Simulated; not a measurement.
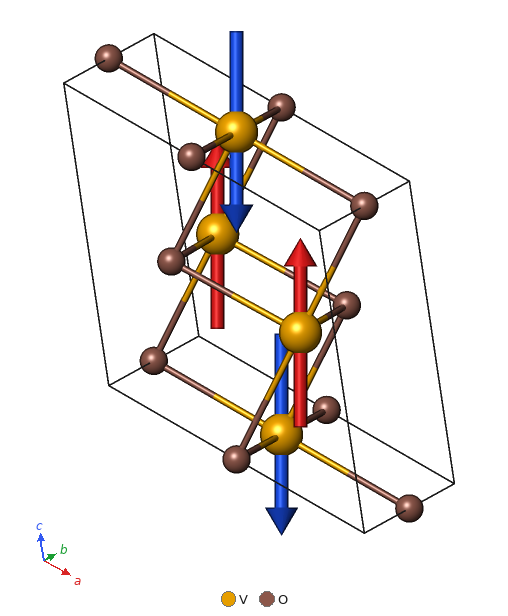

Structure drawing (ball-and-stick), viewed slightly off an axis. Thin lines show the cell (the run's own, in a reduced setting), with boundary atoms drawn in all their periodic places. Arrows are the site magnetic moments above 0.25 μB (those induced on non-metal atoms are left out); longer means larger, and red and blue are up and down (without spin-orbit coupling the axis itself is arbitrary).

This is the state reached for V3O4. Electronic-structure method: DFT PBE+D3(BJ), scalar-relativistic, plane waves, PAW. Parameters: a 420 eV plane-wave basis, k-points about 0.22 Å⁻¹ apart, Gaussian smearing of 0.1 eV, collinear spins.

Describe the spin arrangement.

Answer. Ferrimagnetic (within this cell). Site moments: 2 V +1.0 μB and 1 V −1.3 μB. The net spin moment of the whole cell is 1.1 μB, including what lies between the atoms and on sites without an arrow.

The structure comes from a structure based on an entry of the Materials Project. The picture shows the end point of a geometry optimisation with DFT PBE+D3(BJ), scalar-relativistic, plane waves, PAW.

The PBE+D3(BJ) cell relaxation behind this (7 atoms in its input) took 56 s (wall time) on 2 threads of Arm Neoverse V1, with a peak memory of 0.69 GiB. The command was `dft run input.yaml --threads 2 --pin off --max-ram 5120MiB --backend cpu --events-out ev --progress --plain --runs-dir out`. The host was shared with other jobs. The program was a development build.
